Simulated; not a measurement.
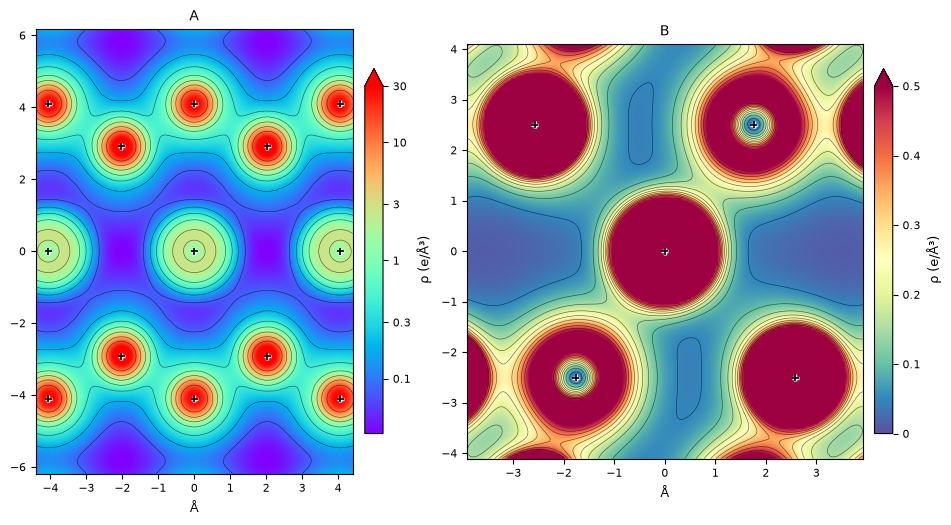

The valence pseudo-density of 2 systems, each on a plane through atoms (crosses mark nuclei in the plane).

The calculation used an electronic-structure code, Kohn-Sham DFT of a periodic cell, PBEsol, built-in PAW.

System 1: EuCd2P2, the (110) plane of the conventional cell. Space group P-3m1; a structure from a database of computed crystals, not necessarily the ambient phase; computed pressure about −3 GPa in this cell; no Hubbard U on the f states and no spin–orbit coupling; spin-polarised.

```
CELL_PARAMETERS angstrom
4.33973 0.00000 0.00000
-2.16986 3.75832 0.00000
0.00000 0.00000 7.13262
ATOMIC_POSITIONS crystal
Eu 0.00000 0.00000 0.00000
Cd 0.33333 0.66667 0.63841
Cd 0.66667 0.33333 0.36159
P 0.33333 0.66667 0.24703
P 0.66667 0.33333 0.75297
```

System 2: SrCo2As2, the (010) plane of the conventional cell. Space group I4/mmm; a structure from a database of computed crystals, not necessarily the ambient phase; computed pressure about −8 GPa in this cell; spin-polarised.

```
CELL_PARAMETERS angstrom
4.05960 0.00000 0.00000
0.00000 4.05960 0.00000
0.00000 0.00000 11.67327
ATOMIC_POSITIONS crystal
Sr 0.00000 0.00000 0.00000
Sr 0.50000 0.50000 0.50000
As 0.00000 0.00000 0.64865
As 0.50000 0.50000 0.14865
As 0.00000 0.00000 0.35135
As 0.50000 0.50000 0.85135
Co 0.50000 0.00000 0.25000
Co 0.00000 0.50000 0.75000
Co 0.00000 0.50000 0.25000
Co 0.50000 0.00000 0.75000
```

Which map belongs to which system?

Panel A is system 2, SrCo2As2: the plane holds Sr, As and Co. Co–As (2.35 Å): ρ at the midpoint is about 0.51 e/Å³. Panel B is system 1, EuCd2P2: the plane holds Eu, Cd and P. Eu–P (3.06 Å): ρ is about 0.18 e/Å³ halfway.

Wall-clock times with 5 atoms in the input: PBEsol single point, 44 s; PBEsol band structure, 46 s. They ran on 2 threads of Arm Neoverse V2. Launch command: `dft run input.yaml --threads 2 --pin off --max-ram 5632MiB --backend cpu --events-out ev --progress --plain --runs-dir out`. This isn't a like-for-like benchmark. The hosts were shared, so the times are rough. The program was a development build.
